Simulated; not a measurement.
Al$_{4}$Ga$_{4}$P$_{8}$F (cell charge −1, with a compensating background) (cell with a defect)

Input file:

```
crystal:
  lattice:
    - [3.8960751494, 3.8960751494, -5.5019999418]
    - [-3.8960751494, 3.8960751494, 5.5019999418]
    - [3.8960751494, -3.8960751494, 5.5019999418]
  atoms:
    - { symbol: Al, position: [0.5, 0.5, 0.5] }
    - { symbol: Al, position: [0.5, 0.0, 0.0] }
    - { symbol: Al, position: [0.0, 0.0, 0.5] }
    - { symbol: Al, position: [0.0, 0.5, 0.0] }
    - { symbol: Ga, position: [0.0, 0.0, 0.0] }
    - { symbol: Ga, position: [0.0, 0.5, 0.5] }
    - { symbol: Ga, position: [0.5, 0.5, 0.0] }
    - { symbol: Ga, position: [0.5, 0.0, 0.5] }
    - { symbol: P, position: [0.75, 0.3755782759, 0.6255782759] }
    - { symbol: P, position: [0.75, 0.8755782759, 0.1255782759] }
    - { symbol: P, position: [0.25, 0.8755782759, 0.6255782759] }
    - { symbol: P, position: [0.25, 0.3755782759, 0.1255782759] }
    - { symbol: P, position: [0.25, 0.3744217241, 0.6244217241] }
    - { symbol: P, position: [0.25, 0.8744217241, 0.1244217241] }
    - { symbol: P, position: [0.75, 0.8744217241, 0.6244217241] }
    - { symbol: P, position: [0.75, 0.3744217241, 0.1244217241] }
    - { symbol: F, position: [0.5200611234, 0.2476010925, 0.2659786772] }
total_charge: -1
basis:
  ecutwfc: 420
  xc_grid: 2
kpoints:
  mp_grid: { grid: [3, 3, 3], shift: [0.0, 0.0, 0.0] }
hamiltonian:
  xc: pbe
scf:
  occupations: { method: gaussian, width: 0.02 }
output:
  forces: true
  stress: false
  eigenvalues: true
  write_density: true
  write_potential: true
  elf: true
  volumetric_format: npy
relax:
  adjacent_minimum: "off"
  f_tol: 0.02
  max_steps: 60
```

Run with:

```sh
dft run input.yaml --threads 4 --pin off --max-ram 10240MiB --backend cpu --events-out ev --progress --plain --runs-dir out
```

The fields are those of the run's last geometry, not of the input's.

Method: DFT PBE, scalar-relativistic, plane waves, PAW.

Core electrons are frozen (PAW), and the valence fields are smoothed inside the atomic spheres.

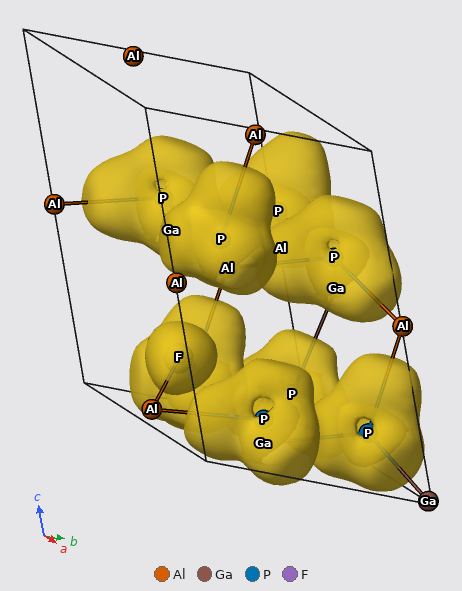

Figure 1. Isosurface of the electron localisation function at 0.7 (yellow), seen slightly off an axis. Only the valence region is drawn (cores and ρ < 0.01 e/Å³ removed). Sticks mark near contacts.

**What do the ELF domains correspond to?**

The ELF exceeds this value in eight regions on P in which the atom's valence shell and bonds are merged and one region wrapped around F (its valence shell), counted in one cell of 17 atoms. Any copies at cell faces, edges or corners count once. Along the contacts the grid gives the following. Al–F (1.84 Å): the ELF peaks at about 0.80 in the valence shell of F, 0.6 Å from its nucleus, and is about 0.65 at the midpoint. Al–P (2.26 Å): the ELF peaks at about 0.95 between the atoms, as expected for localised, covalent bonding.

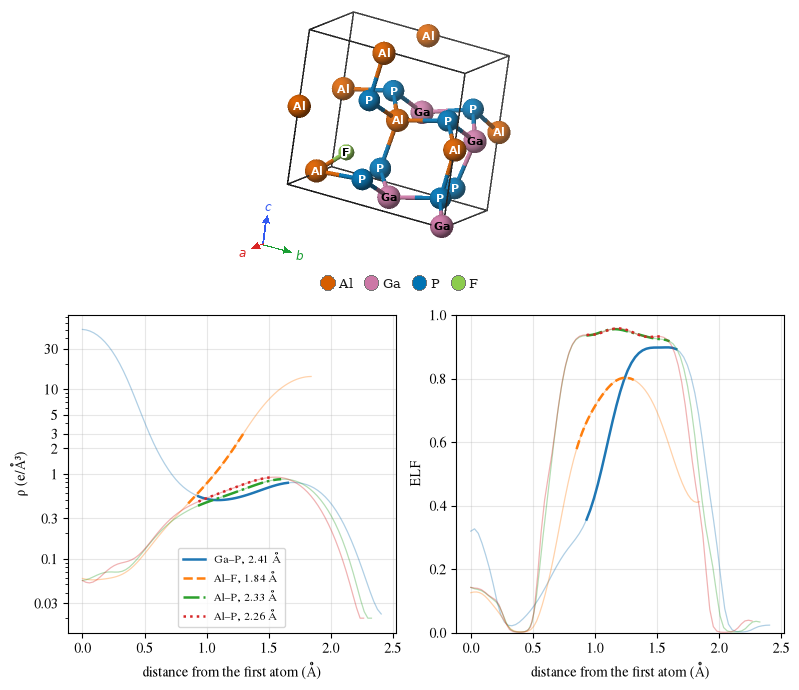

Figure 2. Valence pseudo-density and ELF along straight lines between neighbouring atoms. Thin, pale parts lie inside the atomic spheres. The structure is drawn too.

**Compare the contacts.**

Ga–P (2.41 Å): ρ at the midpoint is about 0.51 e/Å³; the ELF peaks at about 0.90 in the valence shell of P, 0.8 Å from its nucleus, and is about 0.75 at the midpoint.
Al–F (1.84 Å): the density is about 0.58 e/Å³ at the midpoint; the ELF peaks at about 0.80 in the valence shell of F, 0.6 Å from its nucleus, and is about 0.65 at the midpoint.
Al–P (2.33 Å): ρ is about 0.56 e/Å³ halfway; the ELF peaks at about 0.95 between the atoms, as expected for a covalent bond.
Al–P (2.26 Å): the density is about 0.62 e/Å³ at the midpoint; the ELF peaks at about 0.95 between the atoms; a shared electron pair.

**Does the calculation make it a metal, or give it a gap?**

It is gapped, with a Kohn–Sham gap of 1.2 eV at the computed k-points, an upper bound to the gap of this method.

A run of the PBE relaxation behind this (17 atoms in its input) took 2.9 min of wall time on 4 threads of Arm Neoverse V1, with a peak memory of 1 GiB. The host was shared, so the time is rough. The program was a development build.
